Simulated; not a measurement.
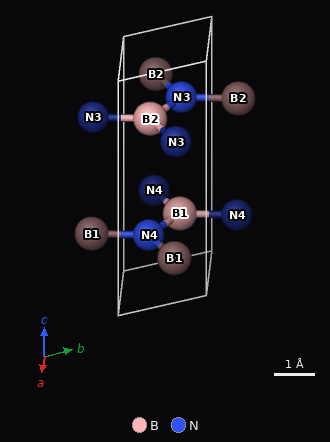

The structure as given in the input (ball-and-stick view of the cell of the calculation, seen at an oblique angle; neighbours outside the cell are drawn fainter; atoms are numbered from 1 in the order of the input). An atom can appear more than once, as a periodic image.

# BN: a failed or faulty run and its cure

System: BN (P2₁/m, 4 atoms in the cell).
Method of the first run: DFT, LDA, plane waves, PAW.

The structure derives from an entry of the Crystallography Open Database. Text and figures count atoms from 1; the logs count them from 0 in places.

Input, the first run:
```yaml
crystal:
  lattice:
    - [2.5039917043, 0.0, 0.0]
    - [-1.2519958522, 2.1685204268, 0.0]
    - [0.0, 0.0, 6.6612]
  atoms:
    - { symbol: B, position: [0.3199704088, 0.656884327, 0.25] }
    - { symbol: B, position: [0.6800295912, 0.343115673, 0.75] }
    - { symbol: "N", position: [0.3466834114, 0.6764396021, 0.75] }
    - { symbol: "N", position: [0.6533165886, 0.3235603979, 0.25] }
basis:
  ecutwfc: 420
kpoints:
  mp_grid: { grid: [12, 12, 4] }
hamiltonian:
  xc: lda
scf:
  occupations: { method: gaussian, width: 0.05 }
  mixing_beta: 60
  max_iter: 100
output:
  forces: true
  eigenvalues: true
  stress: true
```

Launched with:
```bash
dft run input.yaml --threads 2 --pin off --max-ram 5120MiB --backend cpu --events-out ev --progress --plain --runs-dir out
```

Hardware: 2 threads of Intel Xeon @ 2.50GHz (Skylake/Cascade Lake), 189 GiB of memory available, shared host.

Output (the first run):
```
Error: YAML parse error: error: line 19 column 3: unknown field `mixing_beta`, expected one of max_iter, algorithm, n_extra_bands, self_checks, convergence, lower_state_search, omitted_lower_state_checks, lower_solution_reach, mixing, occupations, eigensolver, initial_density, exx
  --> <input>:19:3
   |
17 | scf:
18 |   occupations: { method: gaussian, width: 0.05 }
19 |   mixing_beta: 60
   |   ^ unknown field `mixing_beta`, expected one of max_iter, algorithm, n_extra_bands, self_checks, convergence, lower_state_search, omitted_lower_state_checks, lower_solution_reach, mixing, occupations, eigensolver, initial_density, exx
20 |   max_iter: 100
21 | output:
   |
```

Question: Diagnose this run and give a change of the input that cures it.

Answer: The input was spoiled on purpose: a keyword of another program (`scf.mixing_beta`). The program refused the input: “YAML parse error: error: line 19 column 3: unknown field `mixing_beta`, expected one of max_iter, algorithm, n_extra_bands, self_checks, convergence, lower_state_search, omitted_lower_state_checks, lower_solution_reach, mixing, occupations, eigensolver, initial_density, exx --> <input>:19:3 | 17 | scf: 18 | …”

A run of the same system that converges differs from this input as follows (lines with − go, lines with + come):
```diff
-  mixing_beta: 60
-  max_iter: 100
```

Output, shortened to warnings, some set-up lines, iterations and results (the second run):
```
Basis set: ecut = 420 eV, 713 PW (Γ)
Symmetry: 4 space group operations
k-points: 222 of 576
Initial density: superposition of atomic densities (neutral atoms: chi_scale 0, normalization atom), corrected by the library's trained network
[...]
SCF iter   1: F=—  HF=-1052.689345 eV  |F-HF|=—  |Δ(HF+E_count)|=         —  Δρ=8.71e-3  dr2=2.47e-2  ethr=1.77e-3  ⟨swp⟩=6.6  Hψ=16011  notcnv=0
SCF iter   2: F=—  HF=-1052.683277 eV  |F-HF|=—  |Δ(HF+E_count)|=   6.07e-3  Δρ=4.16e-3  dr2=2.86e-3  ethr=1.55e-4  ⟨swp⟩=2.9  Hψ=6884  notcnv=0
SCF iter   3: F=—  HF=-1052.682426 eV  |F-HF|=—  |Δ(HF+E_count)|=   8.51e-4  Δρ=1.57e-3  dr2=3.73e-4  ethr=1.79e-5  ⟨swp⟩=2.3  Hψ=4354  notcnv=0
SCF iter   4: F=—  HF=-1052.682335 eV  |F-HF|=—  |Δ(HF+E_count)|=   9.14e-5  Δρ=2.40e-4  dr2=9.62e-6  ethr=2.33e-6  ⟨swp⟩=1.0  Hψ=2664  notcnv=0
SCF iter   5: F=—  HF=-1052.682335 eV  |F-HF|=—  |Δ(HF+E_count)|=   2.97e-7  Δρ=1.98e-5  dr2=4.69e-8  ethr=6.01e-8  ⟨swp⟩=2.1  Hψ=4424  notcnv=0
SCF iter   6: F=-1052.682335 eV  HF=-1052.682335 eV  |F-HF|=1.02e-9  |Δ(HF+E_count)|=   2.08e-8  Δρ=3.85e-6  dr2=1.99e-9  ethr=2.93e-10  ⟨swp⟩=2.0  Hψ=9081  notcnv=0
SCF 1 converged in 6 iterations: F = -1052.682335 eV  dr2 = 1.99e-9
SCF converged after 6 iterations
Free energy (F): -1052.682335 eV
Harris-Foulkes:  -1052.682335 eV  (|F-HF|=1.02e-9)
Internal energy: -1052.682335 eV  (E = F + TS)
E sigma→0 (E₀):  -1052.682335 eV
Fermi energy:    6.434267 eV
--- Per-component energies (eV) ---
  E_band       = -42.170092
  E_kinetic    = 365.611804
  E_local      = -697.954730  (includes V_loc(G=0)·N_el)
  E_nonlocal   = 119.669317
  E_hartree    = 223.088743
  E_xc         = -182.007630
  E_vxc        = -226.958383  (∫ρ·V_xc dr)
  E_paw        = -383.466053  (= ΣΔE_a)
  E_vpaw       = -48.715888  (= ΣTr[D̂ρ^β])
  E_aug_tail   = 0.000192  (compensation charges beyond the density's cutoff)
  E_ewald      = -497.875735
  E_core_change = 0.251757  (= ΣΔE_core)
  E_smearing   = -0.000000  (= −TS)
  E_closure    = -0.000000  (closes the sum)
  Σ components = -1052.682335   (vs F -1052.682335, Δ=0.00e0)
--- Forces (eV/Å), atoms counted from 1 ---
  atom   1  B      0.00183944     0.00166371     0.00000000
  atom   2  B     -0.00183944    -0.00166371     0.00000000
  atom   3  N     -0.00165843    -0.00213474     0.00000000
  atom   4  N      0.00165843     0.00213474     0.00000000
  max |Σ_I F_I| component: 2.17e-19 eV/Å
--- Stress (GPa, compression-positive) ---
       -6.604513      -0.029201       0.000000
       -0.029201      -6.546217       0.000000
        0.000000       0.000000      -0.627615
  P = ⅓ Tr σ = -4.5928 GPa (-45.928 kbar)
```

The two runs side by side:

```csv
quantity,the first run,the second run
outcome,refused,converged
free energy per atom (eV),–,−263.1706
gap on the mesh (eV),–,3.98
pressure (GPa),–,−4.59
volume per atom (Å³),–,9.04
largest force (eV/Å),–,0.003
SCF iterations,–,6
irreducible k-points,–,222
plane waves at Γ,–,713
```
